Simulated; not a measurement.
**Geometry relaxation, with input and output: LiHf4S8 (part 3 of 4)**

LiHf4S8 (defect cell, 13 atoms in the cell); DFT PBE+D3(BJ), scalar-relativistic, plane waves, PAW, spin-polarised; cutoff 420 eV, 3×3×3 k-mesh, Gaussian smearing of 0.02 eV, collinear spins. The structure derives from a Materials Project entry. It belongs to a series of runs on one base structure; here: Li interstitial, charge +0, atoms relaxed.

Geometry of the input (Å; fractional positions):
```
-1.8029  3.1228  -5.7704
-1.8029  3.1228  5.7704
7.2117  0.0000  0.0000
Hf 0.0000  0.0000  0.0000
Hf 0.5000  0.5000  0.0000
Hf 0.0000  0.0000  0.5000
Hf 0.5000  0.5000  0.5000
S  0.7929  0.5405  0.3333
S  0.2929  0.0405  0.3333
S  0.7929  0.5405  0.8333
S  0.2929  0.0405  0.8333
S  0.2071  0.4595  0.1667
S  0.7071  0.9595  0.1667
S  0.2071  0.4595  0.6667
S  0.7071  0.9595  0.6667
Li 0.7533  0.2365  -0.0029
```

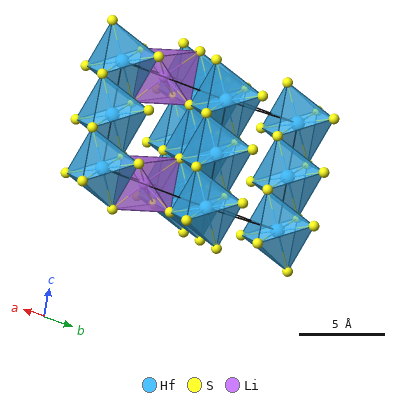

The geometry at step 1 of the log (polyhedral view of the cell of the calculation, seen at an oblique angle; polyhedra are completed across the faces of the cell).

**What the program printed, continued**
```
SCF iter   1: F=—  HF=-70331.284956 eV  |F-HF|=—  |Δ(HF+E_count)|=         —  Δρ=1.10e-4 (↑1.09e-4 ↓1.10e-4)  dr2=9.59e-5  dr2_m=7.93e-6  M=0.000 μB ∫|m|=0.001 μB  β_m=0.30  ethr=4.05e-6  ⟨swp⟩=2.0  Hψ=3936  notcnv=0  defer=300
preconditioner: auto → Resta (q_TF=auto, 2.503 Å⁻¹)  ε∞=5.6  [insulator: Δε(μ)=0.119 eV  Ē_g=11.802 eV  σ=0.020 eV  W_gap=0.64  n_scr=70 (ndim 8)  ℏωp=25.3 eV  f_vac=0.030  D(μ)=9.73/eV (n_scr^D=70)  ε∞_Penn≈5.6]
spin=Collinear: Resta preconditioning applied to the charge; magnetization (m = ρ↑ − ρ↓) channel mixes plain (no charge-response kernel on spin).
SCF iter   2: F=—  HF=-70331.284801 eV  |F-HF|=—  |Δ(HF+E_count)|=   1.55e-4  Δρ=7.73e-5 (↑7.65e-5 ↓7.73e-5)  dr2=3.64e-5  dr2_m=4.33e-6  M=0.000 μB ∫|m|=0.001 μB  β_m=0.57  ethr=6.18e-8  ⟨swp⟩=2.0  Hψ=3240  notcnv=0  defer=300
SCF iter   3: F=—  HF=-70331.284805 eV  |F-HF|=—  |Δ(HF+E_count)|=   4.15e-6  Δρ=1.87e-5 (↑1.84e-5 ↓1.87e-5)  dr2=2.01e-6  dr2_m=2.34e-7  M=0.000 μB ∫|m|=0.000 μB  β_m=0.61  ethr=2.35e-8  ⟨swp⟩=2.0  Hψ=4394  notcnv=0  defer=300
SCF iter   4: F=—  HF=-70331.284805 eV  |F-HF|=—  |Δ(HF+E_count)|=   3.48e-7  Δρ=6.45e-6 (↑6.41e-6 ↓6.45e-6)  dr2=4.99e-7  dr2_m=1.02e-8  M=0.000 μB ∫|m|=0.000 μB  β_m=0.59  ethr=1.30e-9  ⟨swp⟩=2.0  Hψ=4480  notcnv=0  defer=300
iter 5 did not close the SCF: its close was put off for a magnetic moment that had not settled (scf_convergence_deferred on its scf_iter line)
SCF iter   5: F=-70331.284805 eV  HF=-70331.284805 eV  |F-HF|=2.99e-8  |Δ(HF+E_count)|=   4.83e-8  Δρ=2.42e-6 (↑2.42e-6 ↓2.42e-6)  dr2=6.32e-8  dr2_m=2.16e-9  M=0.000 μB ∫|m|=0.000 μB  β_m=0.79  ethr=6.45e-11  ⟨swp⟩=10.1  Hψ=19745  notcnv=0
iter 6 did not close the SCF: its close was put off for a magnetic moment that had not settled (scf_convergence_deferred on its scf_iter line)
SCF iter   6: F=-70331.284805 eV  HF=-70331.284805 eV  |F-HF|=1.89e-10  |Δ(HF+E_count)|=   3.76e-8  Δρ=7.21e-7 (↑7.21e-7 ↓7.07e-7)  dr2=1.07e-8  dr2_m=1.82e-10  M=0.000 μB ∫|m|=0.000 μB  β_m=0.83  ethr=4.08e-11  ⟨swp⟩=5.1  Hψ=15836  notcnv=0
SCF iter   7: F=-70331.284805 eV  HF=-70331.284805 eV  |F-HF|=5.68e-10  |Δ(HF+E_count)|=   3.57e-9  Δρ=2.86e-7 (↑2.79e-7 ↓2.86e-7)  dr2=1.34e-9  dr2_m=2.23e-11  M=0.000 μB ∫|m|=0.000 μB  ethr=6.88e-12  ⟨swp⟩=4.8  Hψ=13990  notcnv=0
the starting moments were not kept: the SCF closed with an absolute magnetisation of 3.3e-4 μB, where they sum to 1 μB in size (1 site). That is at most 0.1 of that sum. Measured as dr2_m measures the in/out step, that magnetisation stands 2.6e-9 eV from none, at or under the dr2_threshold of 1.0e-7 eV: it is no larger than a step whose dr2_m would equal this threshold.
SCF 6 converged in 7 iterations: F = -70331.284805 eV  dr2 = 1.34e-9
relax step   6: F+E_penalty+E_count = -70331.28480502 eV  Δ(F+E_penalty+E_count) = -2.148e-4 eV  max|allowed force component| = 1.179e-3 eV/Å  Δτ_max = 0.0030 Å  (7 SCF iters, accepted)
SCF converged after 7 iterations
Magnetization: 0.0003 μB (77.5001 up, 77.4999 down)
Absolute magnetization: 0.0003 μB (∫|ρ↑−ρ↓|, with the PAW one-centre terms)
Spin contamination: 0.0000 ħ² per cell (⟨S²⟩ above its minimum at these occupations)
Per-site moments (μB) at R_I (Å): [(3.0996979734179946e-5, 1.035548538547335), (3.09977961033477e-5, 1.0355162701074498), (2.906663399940091e-5, 1.0495038727885082), (2.9066477465283042e-5, 1.0495047361970176), (-7.393064334762985e-7, 1.041060100711306), (6.501906755365198e-7, 1.035548538547335), (-4.5554553307747304e-7, 1.024606865400309), (-4.4668289878770777e-7, 1.0246667075636786), (-4.278574153166903e-7, 1.0246833031765343), (-4.1891437579058214e-7, 1.02474638029919), (6.549936017432576e-7, 1.0355162701074498), (-7.367262740708793e-7, 1.041029557870891), (2.941309810146371e-6, 1.024606865400309)]
Free energy (F): -70331.284805 eV
Harris-Foulkes:  -70331.284805 eV  (|F-HF|=5.68e-10)
Internal energy: -70331.282856 eV  (E = F + TS)
E sigma→0 (E₀):  -70331.283830 eV
Entropy (-TS):   -0.001949 eV (-0.150 meV/atom)
Fermi energy:    11.024528 eV
--- Per-component energies (eV) ---
  E_band       = -759.418086
  E_kinetic    = 2568.648869
  E_local      = -31532.782339  (includes V_loc(G=0)·N_el)
  E_nonlocal   = -4781.082680
  E_hartree    = 14560.610483
  E_xc         = -1990.913115
  E_vxc        = -1782.341721  (∫ρ·V_xc dr)
  E_paw        = -32531.237890  (= ΣΔE_a)
  E_vpaw       = 5646.919840  (= ΣTr[D̂ρ^β])
  E_aug_tail   = 0.000023  (compensation charges beyond the density's cutoff)
  E_ewald      = -16619.971297
  E_disp       = -4.554910  (pairwise vdW)
  E_smearing   = -0.001949  (= −TS)
  E_closure    = -0.000000  (closes the sum)
  Σ components = -70331.284805   (vs F -70331.284805, Δ=0.00e0)
--- Forces (eV/Å), atoms counted from 1 ---
  atom   1  Hf     0.00095412     0.00066426    -0.00026119
  atom   2  Hf    -0.00063474    -0.00027703     0.00014311
  atom   3  Hf    -0.00007786    -0.00029579     0.00042358
  atom   4  Hf    -0.00027475     0.00003252     0.00046067
  atom   5  S     -0.00117879    -0.00060577    -0.00056953
  atom   6  S     -0.00038154    -0.00024658     0.00036972
  atom   7  S      0.00061495    -0.00055979    -0.00094265
  atom   8  S     -0.00021301     0.00076850    -0.00091709
  atom   9  S      0.00013054    -0.00069499     0.00074751
  atom  10  S     -0.00052063     0.00043712     0.00074642
  atom  11  S      0.00028460     0.00023918    -0.00028841
  atom  12  S      0.00101180     0.00062236     0.00035894
  atom  13  Li     0.00028599    -0.00008325    -0.00027018
  max |Σ_I F_I| component: 8.99e-7 eV/Å
--- Band table (eV; the first three rows and the last of 28) ---
  k-point 0 ↑: bands = ["-51.9347", "-51.9284", "-51.9273", "-51.9265", "-34.9911", "-20.7399", "-20.7391", "-20.7358", "-20.6167", "-20.5895", "-20.5810", "-20.5786", "-20.5728", "-20.5722", "-20.5612", "-20.5316", "-20.5294", "-3.3984", "-2.2154", "-2.1528", "-2.1403", "-2.0865", "-2.0851", "-2.0701", "-2.0255", "-1.8917", "-1.8902", "-1.8879", "-1.8844", "-1.8841", "-1.8834", "-1.8809", "-1.8783", "-1.8773", "-1.8764", "-1.8760", "-1.8748", "-1.8675", "-1.8670", "-1.8644", "-1.8636", "-1.8628", "-1.8622", "-1.8615", "-1.8611", "-1.8604", "-1.8589", "-1.8577", "-1.8570", "-1.4667", "-1.3509", "-1.3404", "-1.2641", "4.6859", "4.7308", "4.7321", "4.9354", "6.0381", "6.1915", "6.7513", "7.1001", "7.1492", "7.1517", "7.1622", "7.2463", "7.2940", "7.3400", "7.4421", "7.5802", "8.4059", "8.7616", "8.7666", "8.9210", "8.9922", "9.7331", "9.7344", "9.8484", "10.7393", "10.8190", "10.9474", "11.9508", "11.9577", "12.3196", "14.0608", "14.0815", "14.0926", "14.1362", "14.1906", "14.2518", "14.8996", "14.9736", "15.3258", "15.3522", "15.3779"]
  k-point 1 ↑: bands = ["-51.9331", "-51.9290", "-51.9284", "-51.9265", "-34.9911", "-20.7142", "-20.7081", "-20.6888", "-20.6102", "-20.6089", "-20.6050", "-20.5892", "-20.5813", "-20.5738", "-20.5677", "-20.5613", "-20.5431", "-3.0996", "-2.4555", "-2.1643", "-2.1185", "-2.0981", "-2.0824", "-2.0730", "-2.0466", "-1.8905", "-1.8890", "-1.8841", "-1.8833", "-1.8832", "-1.8820", "-1.8808", "-1.8752", "-1.8740", "-1.8728", "-1.8724", "-1.8707", "-1.8692", "-1.8679", "-1.8666", "-1.8663", "-1.8652", "-1.8640", "-1.8620", "-1.8613", "-1.8608", "-1.8163", "-1.7853", "-1.7448", "-1.5641", "-1.4910", "-1.4322", "-1.4043", "5.1353", "5.1734", "5.2662", "5.6774", "5.9318", "6.0133", "6.3685", "6.6303", "6.8607", "7.1453", "7.1868", "7.2858", "7.4648", "7.5050", "7.5223", "7.8847", "7.9156", "8.1655", "8.4431", "8.5304", "8.5588", "8.5881", "9.1754", "9.6563", "11.1480", "11.6690", "11.6991", "11.7086", "12.6353", "12.7949", "13.2116", "13.2251", "13.5838", "13.6988", "14.1479", "14.1694", "14.7675", "15.0499", "15.1165", "15.2003", "15.8811"]
  k-point 2 ↑: bands = ["-51.9330", "-51.9296", "-51.9273", "-51.9270", "-34.9911", "-20.7126", "-20.7118", "-20.6878", "-20.6101", "-20.6066", "-20.6046", "-20.5916", "-20.5821", "-20.5720", "-20.5702", "-20.5612", "-20.5410", "-3.0456", "-2.4093", "-2.1874", "-2.1358", "-2.1209", "-2.0987", "-2.0629", "-2.0334", "-1.8893", "-1.8885", "-1.8879", "-1.8844", "-1.8820", "-1.8813", "-1.8805", "-1.8750", "-1.8744", "-1.8731", "-1.8720", "-1.8697", "-1.8685", "-1.8683", "-1.8665", "-1.8655", "-1.8644", "-1.8636", "-1.8631", "-1.8613", "-1.8601", "-1.8248", "-1.7624", "-1.7425", "-1.5713", "-1.5096", "-1.4746", "-1.4319", "5.1931", "5.2722", "5.3090", "5.3915", "6.0216", "6.1154", "6.1783", "6.7940", "7.1330", "7.1395", "7.1997", "7.2877", "7.3474", "7.4112", "7.4780", "7.6123", "7.8447", "8.0301", "8.2623", "8.4442", "8.8119", "9.1316", "9.2501", "9.5739", "11.0126", "11.6806", "11.8191", "11.8734", "12.6225", "13.0433", "13.1744", "13.4530", "13.6195", "13.8775", "14.1358", "14.1644", "14.7475", "14.8343", "15.0884", "15.1959", "15.2881"]
  k-point 13 ↓: bands = ["-51.9331", "-51.9289", "-51.9284", "-51.9265", "-34.9911", "-20.7142", "-20.7081", "-20.6888", "-20.6102", "-20.6089", "-20.6050", "-20.5892", "-20.5813", "-20.5738", "-20.5677", "-20.5611", "-20.5431", "-2.8816", "-2.4038", "-2.2514", "-2.2102", "-2.1349", "-2.1010", "-2.0550", "-2.0180", "-1.8906", "-1.8893", "-1.8841", "-1.8834", "-1.8831", "-1.8819", "-1.8808", "-1.8752", "-1.8742", "-1.8726", "-1.8724", "-1.8707", "-1.8680", "-1.8679", "-1.8667", "-1.8663", "-1.8650", "-1.8639", "-1.8620", "-1.8613", "-1.8582", "-1.8239", "-1.7759", "-1.7410", "-1.6517", "-1.5155", "-1.4980", "-1.4210", "5.2051", "5.3046", "5.3461", "5.7669", "6.0725", "6.1552", "6.1758", "6.6705", "7.1116", "7.1633", "7.2458", "7.2888", "7.3013", "7.4218", "7.4745", "7.5730", "7.7262", "8.1111", "8.4102", "8.4103", "8.8075", "8.9302", "8.9904", "9.1402", "11.0191", "11.6599", "11.8079", "11.8181", "12.6722", "13.1369", "13.4529", "13.4619", "13.6433", "13.8297", "14.1064", "14.2095", "14.6535", "14.9311", "15.1759", "15.3126", "15.3141"]
--- Relaxed structure (6 steps of the walk, 5 accepted, 0 SCFs on fresh bases) ---
  F+E_penalty+E_count = -70331.28480502 eV   max|allowed force component| = 1.179e-3 eV/Å
  atoms:
    - { symbol: Hf, position: [0.012779619887657813, -0.01090654054814451, 0.002443710665456325] }
    - { symbol: Hf, position: [0.4877127496175292, 0.5088325247914107, -0.002884374330427153] }
    - { symbol: Hf, position: [0.0033906541578916506, 0.002081638897702572, 0.4997836701727428] }
    - { symbol: Hf, position: [0.49713342942458616, 0.4958259097535792, 0.4997837230578486] }
    - { symbol: S, position: [0.7876443443522484, 0.5404527568052532, 0.3286679563613555] }
    - { symbol: S, position: [0.30030592928430744, 0.03715584292212484, 0.3380290259076191] }
    - { symbol: S, position: [0.7885930459860502, 0.5316181326479961, 0.8328267037780104] }
    - { symbol: S, position: [0.30064493179721963, 0.04366886402714534, 0.8328300134325386] }
    - { symbol: S, position: [0.19986443884407382, 0.4542566147197078, 0.16674380969262217] }
    - { symbol: S, position: [0.7119208076419892, 0.966312661655077, 0.16674204936205822] }
    - { symbol: S, position: [0.20020100147015718, 0.46075367884529184, 0.6615264163659362] }
    - { symbol: S, position: [0.7128586037067279, 0.95745936832263, 0.6708869161978572] }
    - { symbol: Li, position: [0.7502527419295616, 0.24897242346022608, -0.00023980086361785613] }
--- Löwdin populations: 13 sites ---
  site symbol       q [e]    m [muB]
     0     Hf     25.3313     0.0001
     1     Hf     25.3313     0.0001
     2     Hf     25.3031     0.0001
     3     Hf     25.3031     0.0001
     4      S      6.3629    -0.0000
     5      S      6.2878     0.0000
     6      S      6.3539    -0.0000
     7      S      6.3539    -0.0000
     8      S      6.3539    -0.0000
     9      S      6.3539    -0.0000
    10      S      6.2878     0.0000
    11      S      6.3629    -0.0000
    12     Li      2.3973     0.0000
  spilling = 0.003980 (of n_electrons = 155.000000)
```

**File populations.tsv**
```
# site	symbol	l	j	q_up	q_dn
# orbitals = lowdin
# n_electrons = 155.000000
# spilling = 0.003980
0	Hf	0_5S	-	0.986452	0.986452
0	Hf	0_6S	-	0.286735	0.286731
0	Hf	1_5P	-	2.997645	2.997645
0	Hf	2_5D	-	1.396114	1.396046
0	Hf	3_4F	-	6.998753	6.998753
1	Hf	0_5S	-	0.986452	0.986452
1	Hf	0_6S	-	0.286735	0.286731
1	Hf	1_5P	-	2.997645	2.997645
1	Hf	2_5D	-	1.396104	1.396036
1	Hf	3_4F	-	6.998753	6.998753
2	Hf	0_5S	-	0.988202	0.988202
2	Hf	0_6S	-	0.286768	0.286765
2	Hf	1_5P	-	2.997906	2.997906
2	Hf	2_5D	-	1.379969	1.379908
2	Hf	3_4F	-	6.998738	6.998738
3	Hf	0_5S	-	0.988201	0.988201
3	Hf	0_6S	-	0.286767	0.286764
3	Hf	1_5P	-	2.997906	2.997906
3	Hf	2_5D	-	1.379975	1.379913
3	Hf	3_4F	-	6.998738	6.998738
4	S	0_3S	-	0.856267	0.856267
4	S	1_3P	-	2.325175	2.325176
5	S	0_3S	-	0.865356	0.865356
5	S	1_3P	-	2.278542	2.278541
6	S	0_3S	-	0.854237	0.854237
6	S	1_3P	-	2.322715	2.322715
7	S	0_3S	-	0.854242	0.854242
7	S	1_3P	-	2.322706	2.322706
8	S	0_3S	-	0.854245	0.854245
8	S	1_3P	-	2.322703	2.322704
9	S	0_3S	-	0.854249	0.854249
9	S	1_3P	-	2.322692	2.322693
10	S	0_3S	-	0.865356	0.865356
10	S	1_3P	-	2.278539	2.278538
11	S	0_3S	-	0.856269	0.856269
11	S	1_3P	-	2.325179	2.325180
12	Li	0_1S	-	0.990002	0.990002
12	Li	0_2S	-	0.208664	0.208663
```

**Trajectory as extended XYZ (Å, eV, eV/Å), 6 frames, from step=1 to step=6**
```
13
Lattice="-1.8029 3.1228 -5.7704 -1.8029 3.1228 5.7704 7.2117 0.0000 0.0000" Properties=species:S:1:pos:R:3:forces:R:3 step=1 energy=-70331.12844
Hf    0.0000    0.0000    0.0000    0.2697   0.1625  -1.0417
Hf   -1.8029    3.1228    0.0000   -0.2881  -0.1659   0.6078
Hf    3.6059    0.0000    0.0000   -0.2733   0.4964  -0.0470
Hf    1.8029    3.1228    0.0000    0.2913  -0.4845  -0.0463
S     0.0000    4.1637   -1.4564   -0.0288  -0.0135  -0.1998
S     1.8029    1.0409   -1.4564   -0.0019  -0.0032  -0.0921
S     3.6059    4.1637   -1.4564    0.0352  -0.0130  -0.3011
S     5.4088    1.0409   -1.4564    0.0033   0.0170  -0.2959
S     0.0000    2.0818    1.4564   -0.0071  -0.0134   0.3108
S    -1.8029    5.2046    1.4564    0.0198  -0.0159   0.2959
S     3.6059    2.0818    1.4564    0.0064   0.0007   0.1058
S     1.8029    5.2046    1.4564   -0.0300  -0.0135   0.2020
Li   -1.8051    3.0909   -2.9822    0.0033   0.0463   0.5019
13
Lattice="-1.8029 3.1228 -5.7704 -1.8029 3.1228 5.7704 7.2117 0.0000 0.0000" Properties=species:S:1:pos:R:3:forces:R:3 step=2 energy=-70331.08937 accepted=F
Hf    0.0631    0.0345   -0.1806   -0.5291  -0.3023   0.3030
Hf   -1.8673    3.0841    0.1277    0.6256   0.3598   0.0827
Hf    3.5559    0.0875    0.0004    0.5134  -1.0035   0.1085
Hf    1.8552    3.0364   -0.0009   -0.6159   0.9415   0.1065
S    -0.0358    4.1436   -1.3606    0.0263   0.0040  -0.0464
S     1.8536    1.0695   -1.6110   -0.0203  -0.0118   0.4679
S     3.6213    4.1103   -1.5064    0.0446   0.0311   0.2580
S     5.3698    1.0754   -1.5035    0.0570   0.0277   0.2428
S     0.0247    2.0256    1.4871   -0.0123   0.0706  -0.3884
S    -1.8375    5.2515    1.4892    0.0631  -0.0563  -0.4049
S     3.5706    2.0608    1.5983   -0.0132  -0.0025  -0.5094
S     1.8595    5.2378    1.3670   -0.1590  -0.1057  -0.1626
Li   -1.8088    3.1015   -2.8889    0.0200   0.0474  -0.0598
```

Timing: a run of the PBE+D3(BJ) relaxation behind this (13 atoms in its input) took 4.8 min on 4 threads of Arm Neoverse V1, with a peak memory of 1.2 GiB. The command was `dft run input.yaml --threads 4 --pin off --max-ram 8192MiB --backend cpu --events-out ev --progress --plain --runs-dir out`. The host was shared, and the program was a development build.
